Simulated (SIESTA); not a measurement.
# HfC (P6_3/mmc) in SIESTA: equation of state, part 2 of 2

SIESTA 5.4.2. The steps go on from the part before.

## (3) Single point, PBEsol, 12.08 Å³/atom

File HfC.fdf:

```
SystemName                      HfC
SystemLabel                     HfC
NumberOfSpecies                 2
NumberOfAtoms                   4
%block ChemicalSpeciesLabel
  1  72 Hf
  2   6 C
%endblock ChemicalSpeciesLabel

LatticeConstant                 1.0 Ang
%block LatticeVectors
     3.2976866492     0.0000000000     0.0000000000
    -1.6488433246     2.8558804119     0.0000000000
     0.0000000000     0.0000000000     5.1323984344
%endblock LatticeVectors
AtomicCoordinatesFormat         Fractional
%block AtomicCoordinatesAndAtomicSpecies
     0.3333333333     0.6666666667     0.2500000000  1  Hf
     0.6666666667     0.3333333333     0.7500000000  1  Hf
     0.0000000000     0.0000000000     0.5000000000  2  C
     0.0000000000     0.0000000000     0.0000000000  2  C
%endblock AtomicCoordinatesAndAtomicSpecies

%block kgrid.MonkhorstPack
    9   0   0  0.0
    0   9   0  0.0
    0   0   5  0.0
%endblock kgrid.MonkhorstPack
XC.Functional                   GGA
XC.Authors                      PBEsol
PAO.BasisSize                   DZP
PAO.EnergyShift                 0.003 Ry
Mesh.Cutoff                     800 Ry
OccupationFunction              FD
ElectronicTemperature           0.05 eV
MaxSCFIterations                120
SCF.MustConverge                false
SCF.Mixer.Method                Pulay
SCF.Mixer.Weight                0.25
SCF.Mixer.History               8
SCF.DM.Tolerance                5.0e-05
SCF.H.Tolerance                 1.0e-03 eV
WriteForces                     true
Charge.Mulliken                 end
%block PAO.Basis
  Hf 5
  n=5 0 2
    3.241 0.000
  n=6 0 2
    8.114 0.000
  n=5 1 2
    3.929 0.000
  n=6 1 1
    8.114
  n=5 2 2
    7.842 0.000
%endblock PAO.Basis
```

Potentials or basis: PseudoDojo 0.4 standard (PBEsol files), DZP (energy shift 0.003 Ry; two zetas on semicore shells).

Started as:

```
siesta < HfC.fdf > HfC.out 2>&1
```

HfC.out:

```text
Version         : 5.4.2

[... 6 lines left out ...]
 NOTE: Please see the manual for full details and compatibility measures.

reinit: Reading from standard input
reinit: Dumping input in INPUT_TMP.96521
************************** Dump of input data file ****************************
SystemName                      HfC
SystemLabel                     HfC
NumberOfSpecies                 2
NumberOfAtoms                   4
%block ChemicalSpeciesLabel
  1  72 Hf
  2   6 C
%endblock ChemicalSpeciesLabel
LatticeConstant                 1.0 Ang
%block LatticeVectors
     3.2976866492     0.0000000000     0.0000000000
    -1.6488433246     2.8558804119     0.0000000000
     0.0000000000     0.0000000000     5.1323984344
%endblock LatticeVectors
AtomicCoordinatesFormat         Fractional
%block AtomicCoordinatesAndAtomicSpecies
     0.3333333333     0.6666666667     0.2500000000  1  Hf
     0.6666666667     0.3333333333     0.7500000000  1  Hf
     0.0000000000     0.0000000000     0.5000000000  2  C
     0.0000000000     0.0000000000     0.0000000000  2  C
%endblock AtomicCoordinatesAndAtomicSpecies
%block kgrid.MonkhorstPack
    9   0   0  0.0
[... 717 lines left out ...]
siesta:          52.21495828         52.21484310  kBar

Basis Enthalpy Calculation:
    Basis Pressure for species 1(Hf) :      0.2000000 GPa
    Basis Pressure for species 2(C) :      0.2000000 GPa

    Orbital volume contribution        =           4.253143 eV
    (Free)E + p_basis*V_orbitals       =       -3393.354928 eV
    (Free)Eharris+ p_basis*V_orbitals  =       -3393.354928 eV

mulliken: Atomic and Orbital Populations:

Species: Hf
Atom  Qatom  Qorb
               5s      5s      6s      6s      5py     5pz     5px     5py
               5pz     5px     6py     6pz     6px     5dxy    5dyz    5dz2
               5dxz    5dx2-y2 5dxy    5dyz    5dz2    5dxz    5dx2-y2
   1 10.880   1.831   0.034   0.062   0.142   1.929   1.935   1.929   0.043
              0.044   0.043   0.105   0.146   0.105   0.574   0.679   0.563

              0.679   0.574  -0.079  -0.142  -0.093  -0.142  -0.079
   2 10.880   1.831   0.034   0.062   0.142   1.929   1.935   1.929   0.043
              0.044   0.043   0.105   0.146   0.105   0.574   0.679   0.563

              0.679   0.574  -0.079  -0.142  -0.093  -0.142  -0.079

Species: C
Atom  Qatom  Qorb
               2s      2s      2py     2pz     2px     2py     2pz     2px
               3Pdxy   3Pdyz   3Pdz2   3Pdxz   3Pdx2-y2
   3  5.120   2.047  -0.306   1.176   0.871   1.176  -0.018   0.073  -0.018
              0.020   0.020   0.039   0.020   0.020
   4  5.120   2.047  -0.306   1.176   0.871   1.176  -0.018   0.073  -0.018
              0.020   0.020   0.039   0.020   0.020

mulliken: Qtot =       32.000

Mulliken Atomic Populations:
Atom #   charge [q] valence [e]  Species
     1     1.120243   10.879757  Hf
     2     1.120243   10.879757  Hf
     3    -1.120243    5.120243  C
     4    -1.120243    5.120243  C
 Total    -0.000000

Job completed
```

What came out:

```yaml
Free_energy: -3397.6081 eV
Pressure: 5.2 GPa
Band_gap_on_the_k_mesh: none (metal or under the smearing width)
```

Caveat: short orbitals over semicore shells can move pressures by several GPa; the basis of atomic orbitals isn't converged, which shifts pressures, moduli and gaps.

## (4) Single point, PBEsol, 12.34 Å³/atom

Edit HfC.fdf of step 3 so:

```diff
@@ -11,5 +11,5 @@
 %block LatticeVectors
-     3.2976866492     0.0000000000     0.0000000000
-    -1.6488433246     2.8558804119     0.0000000000
-     0.0000000000     0.0000000000     5.1323984344
+     3.3204300345     0.0000000000     0.0000000000
+    -1.6602150172     2.8755767613     0.0000000000
+     0.0000000000     0.0000000000     5.1677954043
 %endblock LatticeVectors
```

Started as:

```
siesta HfC.fdf > HfC.out 2>&1
```

The run converged. Its results:

```
Free energy            : -3397.6236 eV
Pressure               : -0.1 GPa
Band gap on the k mesh : none (metal or under the smearing width)
```

Caveat: short orbitals over semicore shells can move pressures by several GPa; the basis of atomic orbitals isn't converged, which shifts pressures, moduli and gaps.

## (5) Single point, PBEsol, 12.84 Å³/atom

Edit HfC.fdf of step 4 so:

```diff
@@ -11,5 +11,5 @@
 %block LatticeVectors
-     3.3204300345     0.0000000000     0.0000000000
-    -1.6602150172     2.8755767613     0.0000000000
-     0.0000000000     0.0000000000     5.1677954043
+     3.3650048841     0.0000000000     0.0000000000
+    -1.6825024420     2.9141797134     0.0000000000
+     0.0000000000     0.0000000000     5.2371700637
 %endblock LatticeVectors
```

Started as:

```
siesta < HfC.fdf > HfC.out 2>&1
```

The run converged. Its results:

```
Free energy            : -3397.5619 eV
Pressure               : -9.3 GPa
Band gap on the k mesh : none (metal or under the smearing width)
```

Caveat: short orbitals over semicore shells can move pressures by several GPa; the basis of atomic orbitals isn't converged, which shifts pressures, moduli and gaps.

## (6) Single point, PBEsol, 13.09 Å³/atom

Edit HfC.fdf of step 5 so:

```diff
@@ -11,5 +11,5 @@
 %block LatticeVectors
-     3.3650048841     0.0000000000     0.0000000000
-    -1.6825024420     2.9141797134     0.0000000000
-     0.0000000000     0.0000000000     5.2371700637
+     3.3868561774     0.0000000000     0.0000000000
+    -1.6934280887     2.9331034886     0.0000000000
+     0.0000000000     0.0000000000     5.2711786145
 %endblock LatticeVectors
```

Potentials or basis: PseudoDojo 0.4 standard (PBEsol files), DZP (energy shift 0.003 Ry; two zetas on semicore shells).

Started as:

```
siesta HfC.fdf > HfC.out 2>&1
```

It converged, with:

- Free energy: -3397.4905 eV
- Pressure: -13.3 GPa
- Band gap on the k mesh: none (metal or under the smearing width)

Caveat: short orbitals over semicore shells can move pressures by several GPa; the basis of atomic orbitals isn't converged, which shifts pressures, moduli and gaps.

## (7) Single point, PBEsol, 13.34 Å³/atom

Edit HfC.fdf of step 6 so:

```diff
@@ -11,5 +11,5 @@
 %block LatticeVectors
-     3.3868561774     0.0000000000     0.0000000000
-    -1.6934280887     2.9331034886     0.0000000000
-     0.0000000000     0.0000000000     5.2711786145
+     3.4084290914     0.0000000000     0.0000000000
+    -1.7042145456     2.9517861801     0.0000000000
+     0.0000000000     0.0000000000     5.3047539058
 %endblock LatticeVectors
```

Started as:

```
siesta HfC.fdf > HfC.out 2>&1
```

Results (log left out):

* Free energy: -3397.3955 eV
* Pressure: -16.8 GPa
* Band gap on the k mesh: none (metal or under the smearing width)

Caveat: short orbitals over semicore shells can move pressures by several GPa; the basis of atomic orbitals isn't converged, which shifts pressures, moduli and gaps.

## (8) Equation of state, PBEsol

Potentials or basis: PseudoDojo 0.4 standard (PBEsol files), DZP (energy shift 0.003 Ry; two zetas on semicore shells).

No new run: the results of the series are fitted here.

Results:

```yaml
Equilibrium_volume: 12.33 Å³/atom
Bulk_modulus_at_fixed_shape_and_positions: 250 GPa
Pressure_derivative_of_the_bulk_modulus: 4.0
```

Energy against volume, from the lowest point:
| volume (Å³/atom) | energy (meV/atom) |
| --- | --- |
| 11.832 | 16.67 |
| 12.084 | 3.89 |
| 12.336 | 0.00 |
| 12.587 | 4.10 |
| 12.839 | 15.44 |
| 13.091 | 33.29 |
| 13.343 | 57.04 |

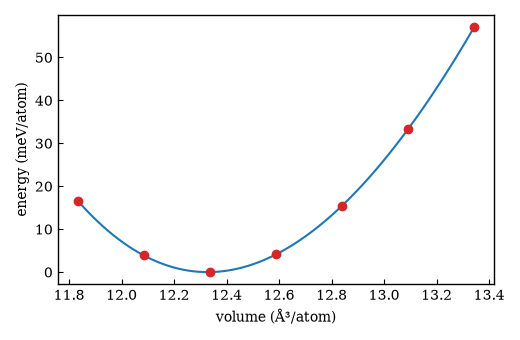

The points and the Birch-Murnaghan fit.

Caveat: short orbitals over semicore shells can move pressures by several GPa; the cell was scaled at fixed shape and fractional positions, which overstates the stiffness of a crystal with free parameters, most of all of layers and chains; the basis of atomic orbitals isn't converged, which shifts pressures, moduli and gaps. Spin-orbit coupling is left out, which matters for the levels of Hf.
